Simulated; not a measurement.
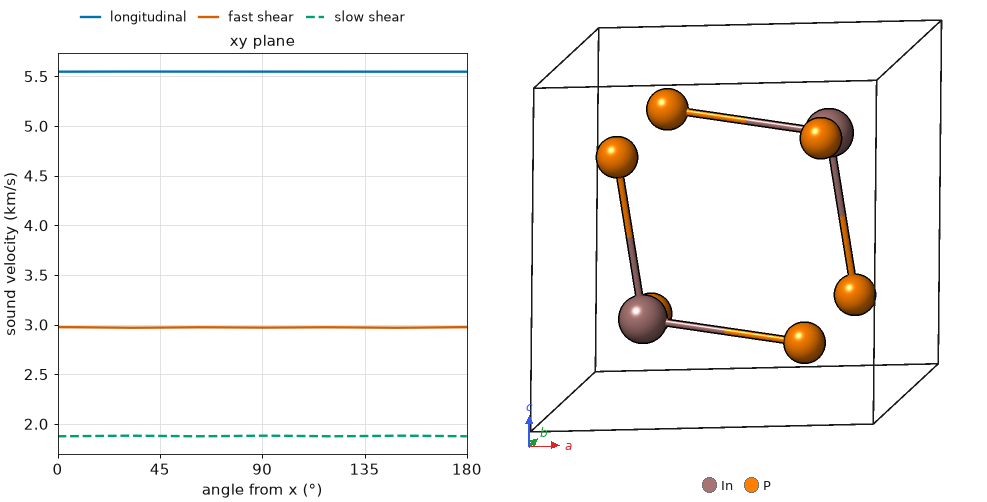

Computed with an electronic-structure code: elastic stress-strain coefficients at zero temperature from small strains of the given cell, Voigt order xx yy zz yz xz xy, Cartesian axes of the cell vectors; plane waves with PAW datasets, Γ-centred k mesh. Level: LDA, no spin polarisation.

```csv
setting,value
wave cutoff,420 eV
k mesh,6×6×6
occupations,Fermi–Dirac
smearing width,0.15 eV
ions,relaxed
strain amplitude,0.005
```

Structure:
```yaml
crystal:
  lattice:
    - [3.68975, 2.13028, 3.24336]
    - [-3.68975, 2.13028, 3.24336]
    - [0.00000, -4.26056, 3.24336]
  atoms:
    - { symbol: In, position: [0.27377, 0.27377, 0.27377] }
    - { symbol: In, position: [0.72623, 0.72623, 0.72623] }
    - { symbol: P, position: [0.79391, 0.24163, 0.79391] }
    - { symbol: P, position: [0.79391, 0.79391, 0.24163] }
    - { symbol: P, position: [0.24163, 0.79391, 0.79391] }
    - { symbol: P, position: [0.20609, 0.75837, 0.20609] }
    - { symbol: P, position: [0.75837, 0.20609, 0.20609] }
    - { symbol: P, position: [0.20609, 0.20609, 0.75837] }
```

**Figure.** Sound velocities against the direction of travel in the xy plane, from the elastic constants and the density for InP₃, space group R-3m (No. 166). The cell is drawn beside the plot.

Along x the longitudinal wave runs at 5.55 km/s and the transverse ones at 2.98 and 1.88 km/s; along y the longitudinal wave runs at 5.55 km/s and the transverse ones at 2.97 and 1.88 km/s; along z the longitudinal wave runs at 4.13 km/s and the transverse ones at 1.88 and 1.88 km/s; along x + y they run at 5.55, 2.97 and 1.88 km/s (density 4.51 g/cm³). Over all directions E runs from 47 to 107 GPa, a ratio of 2.3. E is 107 GPa along x, 107 GPa along y and 63 GPa along z, and 56 GPa along the body diagonal x + y + z. The Hill averages are K = 65 GPa and G = 27 GPa, Poisson's ratio 0.32; K/G = 2.44, above Pugh's empirical 1.75, a sign of ductile behaviour in a metal.

Keep in mind: metal sensitive to the k mesh.

The LDA elastic-constant run behind this (8 atoms in its input) took 81 s on 4 threads of virtual AMD Turin (Zen 5), with a peak memory of 0.78 GiB. Command: `dft run input.yaml --threads 4 --pin off --max-ram 12288MiB --backend cpu --events-out ev --progress --plain --runs-dir out`. The host was shared with other jobs. The program was a development build.
